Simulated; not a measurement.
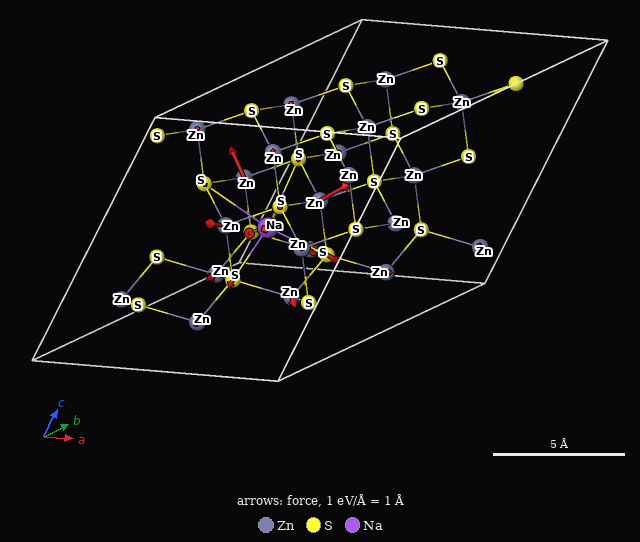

Starting geometry of a defect cell of composition NaZn21S21 with the computed forces as red arrows. A ball-and-stick model of the cell of the calculation, reduced to other axes (origin shifted), seen from a free direction. Lengths and directions refer to the drawn axes.

Case: Na interstitial, charge +0, atoms relaxed at the host's cell.

Level of theory: DFT PBE, scalar-relativistic, plane waves, PAW. Settings: plane-wave cutoff 420 eV; k-point mesh 2 × 2 × 2; occupations gaussian; smearing width 0.01 eV; collinear spin; atoms relaxed in a fixed cell; force threshold 0.025 eV/Å; at most 45 steps.

Is this structure relaxed? If not, where do the atoms go?

Answer. It isn't relaxed: the largest force vector, on Zn atoms, is 1.58 eV/Å. The final displacements follow the starting forces only in part (cosine between the two patterns 0.73). Over 4 geometry steps the energy falls by 0.625 eV per cell of the calculation. Largest force component: 1.2 eV/Å at the start, 0.0013 eV/Å at the end. The largest moves, 0.24 Å, are those of Zn atoms. Largest moves by element: Zn 0.24 Å, S 0.15 Å, Na 0.14 Å. The cell doesn't change. Near-neighbour distances that change, for instance: Na–Zn 2.492 → 2.697 Å, Na–S 2.991 → 2.838 Å, Na–S 2.491 → 2.632 Å, Na–Zn 2.565 → 2.697 Å. Bond angles that change, for instance: Zn–S–Zn 109.4° → 122.0°, S–Zn–S 109.4° → 117.1°, S–Zn–S 109.4° → 102.7°. The program noted that the starting moments weren't kept. Cost: 3.7 min on 4 threads of Intel(R) Xeon(R) 6975P-C (Granite Rapids), with other jobs on the host, peak memory 4.9 GiB.
